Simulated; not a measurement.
A series of calculations on HfN

Part 1: Vibrations

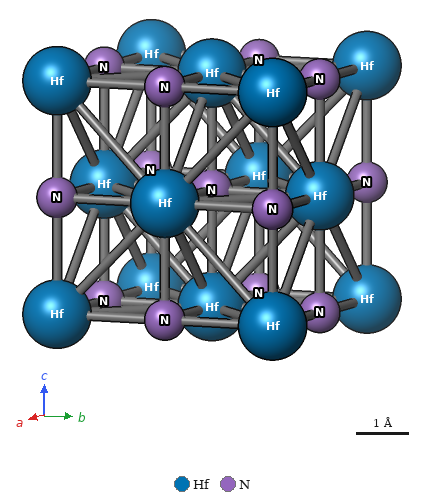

Lattice vibrations of solid HfN relaxed at 1 GPa, at the zone centre. Style: ball-and-stick. Shown: the conventional cell (4 times the calculation's cell), slightly off an axis. Lengths and directions refer to the drawn axes.

These are results of an electronic-structure code, DFT PBE, scalar-relativistic, plane waves, PAW, not measurements. (plane-wave cutoff 420 eV; k-point mesh 16 × 16 × 16; occupations fermi dirac; smearing width 0.15 eV; target pressure 1 GPa; no spin polarisation)

The frequencies depend somewhat on the k-mesh and the smearing.

Q: Which optical modes does it have, at what frequencies, and is it stable there?

A: The calculation's cell holds 2 atoms, so there are 3 optical modes, in 1 level. The optical modes span T₁u. No level is unstable.

| level | symmetry | frequency (cm⁻¹) | activity |
| --- | --- | --- | --- |
| 1 | T₁u | 481 | infrared-active |

In this calculation the crystal has no gap, so free carriers would screen its infrared response.

The modes drawn as arrows (one member of each degenerate set):

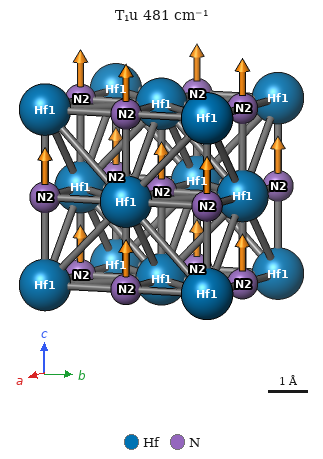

Part 2: One mode

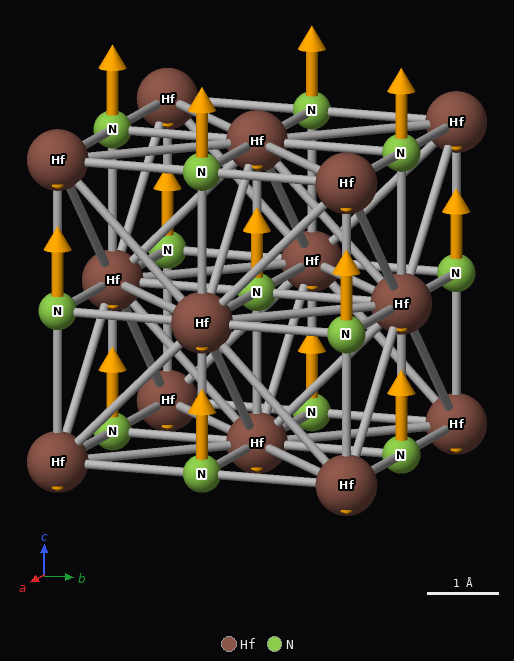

One vibrational mode of crystalline HfN relaxed at 30 GPa at the zone centre. The orange arrows give the relative displacements of the atoms. A ball-and-stick model of the conventional cell (4 times the calculation's cell), seen slightly off an axis. Lengths and directions refer to the drawn axes.

Method: DFT PBE, scalar-relativistic, plane waves, PAW. Settings: plane-wave cutoff 420 eV; k-point mesh 16 × 16 × 16; occupations fermi dirac; smearing width 0.15 eV; target pressure 30 GPa; no spin polarisation.

The frequencies depend somewhat on the k-mesh and the smearing.

Give the symmetry, activity and frequency of this mode.

This is the T₁u mode (triply degenerate; one member of the set is drawn) at 568 cm⁻¹, the only optical level, infrared-active by symmetry. The N sublattice moves against the Hf sublattice, along c; it stretches short Hf–N bonds (2.20 Å); the kinetic energy is shared as N 93 %, Hf 7 %. In this calculation the crystal has no gap, so free carriers would screen its infrared response.

Part 3: One mode

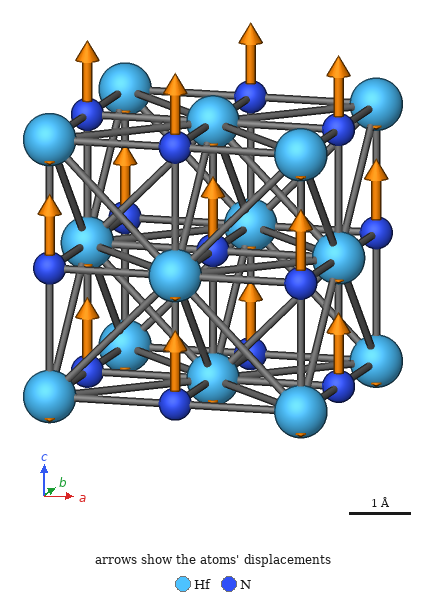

One vibrational mode of crystalline HfN relaxed at 50 GPa at the zone centre. The orange arrows are the displacements of the atoms (eigenvector over the root of the mass), of arbitrary overall length and sign. Style: ball-and-stick. Shown: the conventional cell (4 times the calculation's cell), slightly off an axis. Lengths and directions refer to the drawn axes.

Computed with an electronic-structure code, DFT PBEsol, scalar-relativistic, plane waves, PAW. Set-up: plane-wave cutoff 420 eV; k-point mesh 16 × 16 × 16; occupations fermi dirac; smearing width 0.15 eV; target pressure 50 GPa; no spin polarisation.

The frequencies depend somewhat on the k-mesh and the smearing.

Question: Describe the mode and give its frequency.

Answer: This is the T₁u mode (triply degenerate; one member of the set is drawn) at 78.5 meV, the only optical level, infrared-active by symmetry. The N sublattice moves against the Hf sublattice, along c; it stretches short Hf–N bonds (2.15 Å); the kinetic energy is shared as N 93 %, Hf 7 %. In this calculation the crystal has no gap, so free carriers would screen its infrared response.

Wall-clock times: PBEsol phonon run, 44 s; PBE phonon run (2 runs), 49 to 51 s each. They ran on one thread of Arm Neoverse V2. Launch command: `dft run input.yaml --threads 1 --pin off --max-ram 3072MiB --backend cpu --events-out ev --progress --plain --runs-dir out`. The times give a sense of scale, and aren't a controlled comparison. The hosts were shared, and the program was a development build.
